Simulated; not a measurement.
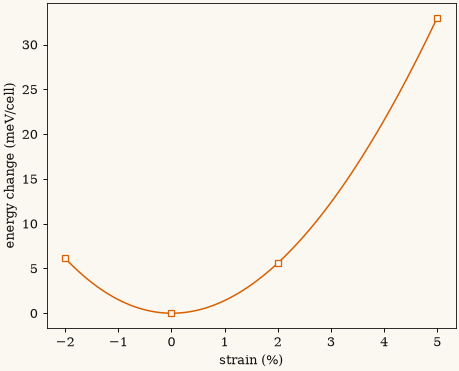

Figure. Energy change against strain for MgCl₂ (a slab or sheet, periodic in two directions).

The energy rises on both sides of the starting structure, which is therefore the lowest of these points. The energy change is 6.14 meV/cell at strain −2 % and 32.99 meV/cell at 5 %; the lowest computed point is at strain 0 % (0.00 meV/cell), and no other minimum shows among the points.

Method: a free-standing sheet under strain in its plane, atoms relaxed at each strain, energy counts from the given unstrained cell, the sheet is isolated along c, plane waves with PAW datasets, Γ-centred k mesh. Level: PBE with D3(BJ), no spin polarisation.

```csv
setting,value
wave cutoff,420 eV
k mesh,9×9×1
occupations,Gaussian
smearing width,0.02 eV
boundary,isolated
strain kind,along y
```

Starting cell:
```
CELL_PARAMETERS angstrom
3.62500 0.00000 0.00000
-1.81250 3.13930 0.00000
0.00000 0.00000 31.50700
ATOMIC_POSITIONS crystal
Cl 0.66667 0.33333 0.45612
Mg 0.00000 0.00000 0.50000
Cl 0.33333 0.66667 0.54388
```

Limits of the calculation: odd k mesh can miss points on the zone edge.

Wall times with 3 atoms in the input: PBE+D3(BJ) cell relaxation, 24 s; PBE+D3(BJ) relaxation (3 runs), 28 to 35 s each. They ran on one thread (processor not recorded). The times give a sense of scale, and aren't a controlled comparison. The program was a development build.
